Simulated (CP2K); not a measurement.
# Energy of SnTe along an even scaling of the cell

System: SnTe (Fm-3m, 2 atoms in the cell).
Method: Kohn-Sham DFT of a periodic cell, LDA, GTH-PADE with UZH-TZVP basis, no spin polarisation (CP2K 2026.2).

The 6 runs differ only in the geometry, by an even scaling of the cell at fixed fractional positions. The structure derives from an entry of the Crystallography Open Database.

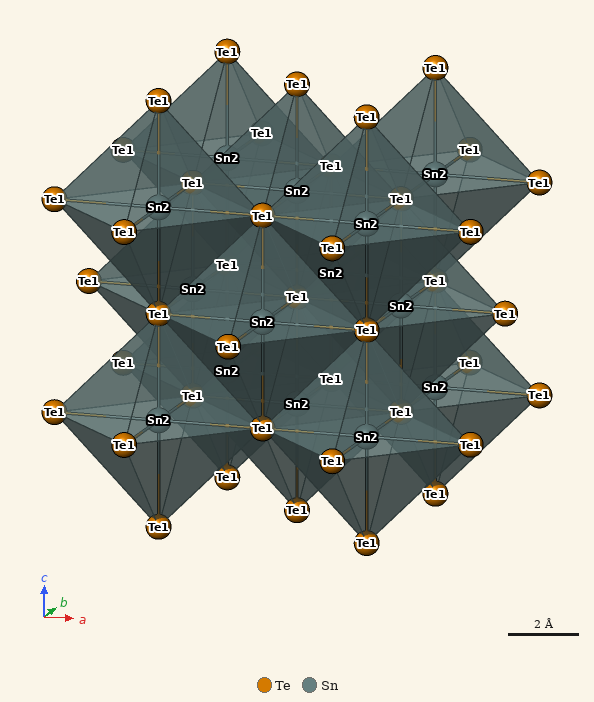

Figure 1. The structure of run 4 (polyhedral view of the cell 4 times as large as that of the calculation, set on its symmetry axes, seen slightly off an axis; polyhedra are completed across the faces of the cell; atoms are numbered from 1 in the order of the input). An atom can appear more than once, as a periodic image.

## Input of run 4
```
&GLOBAL
  PROJECT snte_eos
  RUN_TYPE ENERGY_FORCE
  PRINT_LEVEL LOW
&END GLOBAL
&FORCE_EVAL
  METHOD QS
  STRESS_TENSOR ANALYTICAL
  &DFT
    BASIS_SET_FILE_NAME BASIS_MOLOPT_UZH
    POTENTIAL_FILE_NAME GTH_POTENTIALS
    WFN_RESTART_FILE_NAME previous-RESTART.kp
    &MGRID
      CUTOFF 450
      REL_CUTOFF 60
      NGRIDS 5
    &END MGRID
    &QS
      METHOD GPW
      EPS_DEFAULT 1.0E-9
    &END QS
    &KPOINTS
      SCHEME MONKHORST-PACK 7 7 7
      GAMMA_CENTERED T
      SYMMETRY T
      SYMMETRY_BACKEND SPGLIB
    &END KPOINTS
    &SCF
      SCF_GUESS RESTART
      EPS_SCF 1.0E-6
      MAX_SCF 100
      ADDED_MOS 10
      CHOLESKY OFF
      EPS_EIGVAL 1.0E-7
      &DIAGONALIZATION ON
        ALGORITHM STANDARD
      &END DIAGONALIZATION
      &MIXING ON
        METHOD BROYDEN_MIXING
        ALPHA 0.4
        BETA 1.5
        NBUFFER 8
      &END MIXING
      &SMEAR ON
        METHOD FERMI_DIRAC
        ELECTRONIC_TEMPERATURE 300.56
      &END SMEAR
    &END SCF
    &XC
      &XC_FUNCTIONAL
        &LDA_X
        &END LDA_X
        &LDA_C_PW
        &END LDA_C_PW
      &END XC_FUNCTIONAL
    &END XC
    &PRINT
      &KPOINTS ON
      &END KPOINTS
      &MULLIKEN ON
      &END MULLIKEN
      &MO ON
        ENERGIES T
        OCCUPATION_NUMBERS T
        &EACH
          QS_SCF 0
        &END EACH
        ADD_LAST NUMERIC
      &END MO
    &END PRINT
  &END DFT
  &SUBSYS
    &CELL
      ABC 4.4854854299 4.4854854299 4.4854854300
      ALPHA_BETA_GAMMA 60.0000000001 60.0000000000 59.9999999995
      PERIODIC XYZ
    &END CELL
    &COORD
      SCALED
      Te  0.5000000000 0.5000000000 0.5000000000
      Sn  0.0000000000 0.0000000000 0.0000000000
    &END COORD
    &KIND Te
      BASIS_SET TZVP-MOLOPT-PBE-GTH-q6
      POTENTIAL GTH-PADE-q6
    &END KIND
    &KIND Sn
      BASIS_SET TZVP-MOLOPT-PBE-GTH-q4
      POTENTIAL GTH-PADE-q4
    &END KIND
    &PRINT
      &ATOMIC_COORDINATES ON
      &END ATOMIC_COORDINATES
      &CELL ON
      &END CELL
    &END PRINT
  &END SUBSYS
  &PRINT
    &FORCES ON
    &END FORCES
    &STRESS_TENSOR ON
    &END STRESS_TENSOR
  &END PRINT
&END FORCE_EVAL
```

Command:
```bash
OMP_NUM_THREADS=1 cp2k.psmp -i snte_eos.inp -o snte_eos.out
```

Run 3 has the same physical settings and fractional positions; its lattice vectors (Å) are:
```
   4.426068    0.000000    0.000000
   2.213034    3.833087    0.000000
   2.213034    1.277696    3.613869
```

## Results, with one run withheld

| run | volume per atom (Å³) | free energy per atom, from the lowest run given (meV) | pressure (GPa) | gap on the mesh (eV) |
| --- | --- | --- | --- | --- |
| 1 | 29.404 | 4.68 | 1.77 | 0.59 |
| 2 | 30.030 | 0.00 | 0.65 | 0.64 |
| 3 | 30.656 | ? | ? | ? |
| 4 | 31.907 | 9.22 | −2.07 | 0.70 |
| 5 | 32.532 | 18.72 | −2.79 | 0.70 |
| 6 | 33.158 | 30.91 | −3.44 | 0.70 |

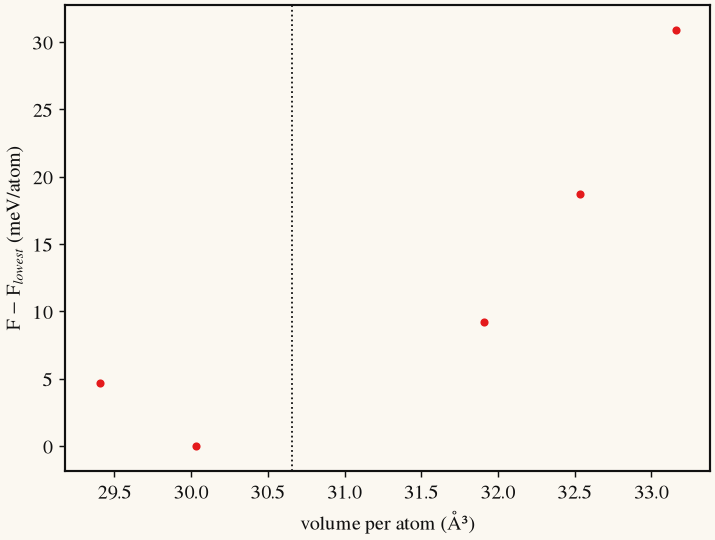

Figure 2. Free energy per atom of the runs given; the dotted line marks run 3.

What should run 3 give?

A cubic polynomial in V^(−2/3) (the Birch–Murnaghan form), fitted to the 5 runs given, misses them by under 0.01 meV per atom. With x = V^(−2/3) − 0.10058 Å⁻², it reads F = 3.2436 − 3953.3 x + 9.6677e+05 x² + 1.9212e+06 x³ (meV per atom). At run 3 it gives −0.52 meV per atom, and the run itself gives −0.52. The slope of the fit gives a pressure −dF/dV of −0.36 GPa there, and the run prints −0.36 GPa. The fit has its minimum at 30.423 Å³ per atom, where V d²F/dV² gives 48.2 GPa: the bulk modulus at this level, since symmetry fixes the shape and the positions. The gap on the mesh lies between 0.59 eV (run 1) and 0.70 eV (run 6); run 3 has 0.69 eV. These are gaps of this functional on this mesh, which can miss the band edges; they aren't the measured gap.

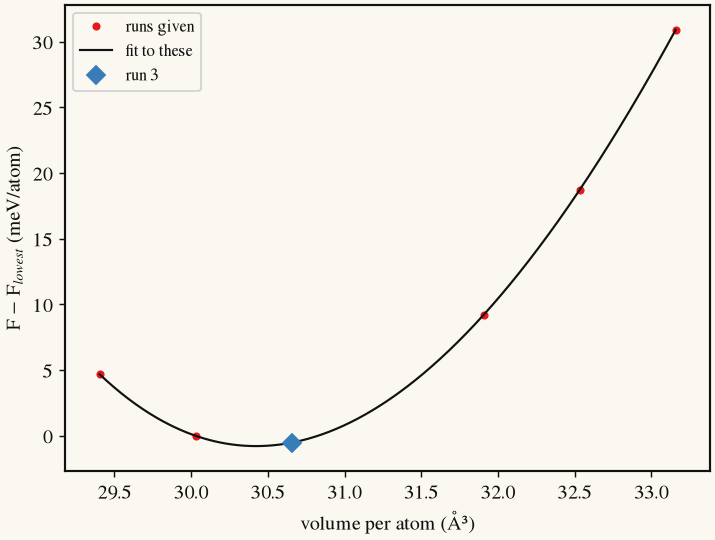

Figure 3. The fit and the withheld run.

## Some lines of the output (run 3)
```
[...]
  Total energy:                                               -11.82286975365080
  Total energy (extrapolated to T->0):                        -11.82286975185160
 MO| E(Fermi):            0.179852 a.u.          4.894023 eV
 MO| Band gap:            0.117420 a.u.          3.195152 eV
 MO| Band gap:            0.242892 a.u.          6.609425 eV
 MO| Band gap:            0.246909 a.u.          6.718733 eV
 MO| Band gap:            0.252179 a.u.          6.862127 eV
 MO| Band gap:            0.185579 a.u.          5.049860 eV
 MO| Band gap:            0.080264 a.u.          2.184082 eV
 MO| Band gap:            0.122819 a.u.          3.342069 eV
 MO| Band gap:            0.176820 a.u.          4.811511 eV
 MO| Band gap:            0.089729 a.u.          2.441651 eV
 MO| Band gap:            0.066121 a.u.          1.799257 eV
 MO| Band gap:            0.108357 a.u.          2.948540 eV
```

Timing: 5 timed runs behind this (LDA single point; inputs of 2 atoms) needed 11 to 15 s of wall time each (median 13 s), on one thread of Intel Xeon 6975P-C (Granite Rapids). The hosts were shared, so the times are rough.
